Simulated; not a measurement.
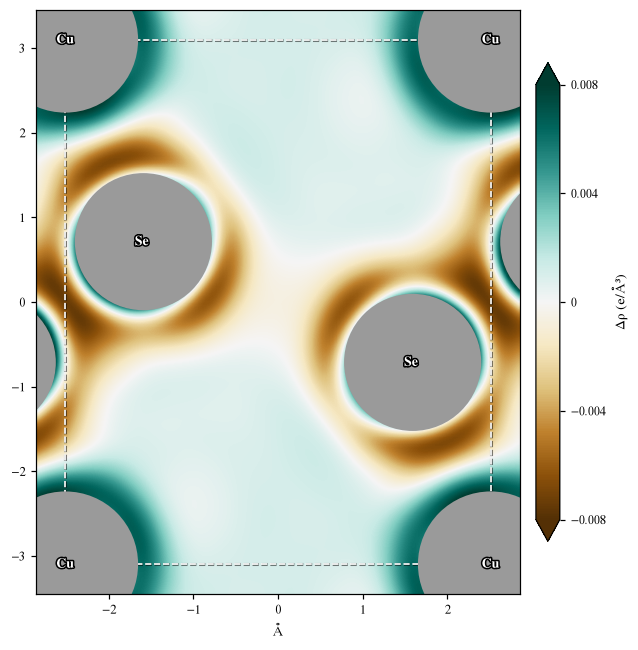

CuSe$_{2}$: difference of two self-consistent densities at the same geometry, ρ(LDA) − ρ(PBE), on the (001) plane of the conventional cell. Grey discs cover the cores, where the PAW densities can't be compared. Cores are masked to 0.9 Å (Cu) and 0.8 Å (Se).

Space group Pnnm; not relaxed (largest force 0.4 eV/Å); spin-polarised.

Both runs: unnamed code, scalar-relativistic, plane waves and PAW, same cutoff, k-points and PAW files (made with PBE).

What differs between the two levels of theory?

Against PBE, and outside the masked cores, the largest gain lies at the edge of the masked core of Cu, and the largest loss, 0.008 e/Å³, lies 1.2 Å from a selenium nucleus.
- Bader charges are Cu +0.44 and Se −0.22 e with PBE and Cu +0.38 and Se −0.19 e with LDA.
- At this volume the pressure is 2 GPa with PBE and −4 GPa with LDA.

Run times: 110 s (LDA) and 2.7 min (base cell), on 2 threads of Intel(R) Xeon(R) Processor @ 2.50GHz (Skylake/Cascade Lake) (shared host).
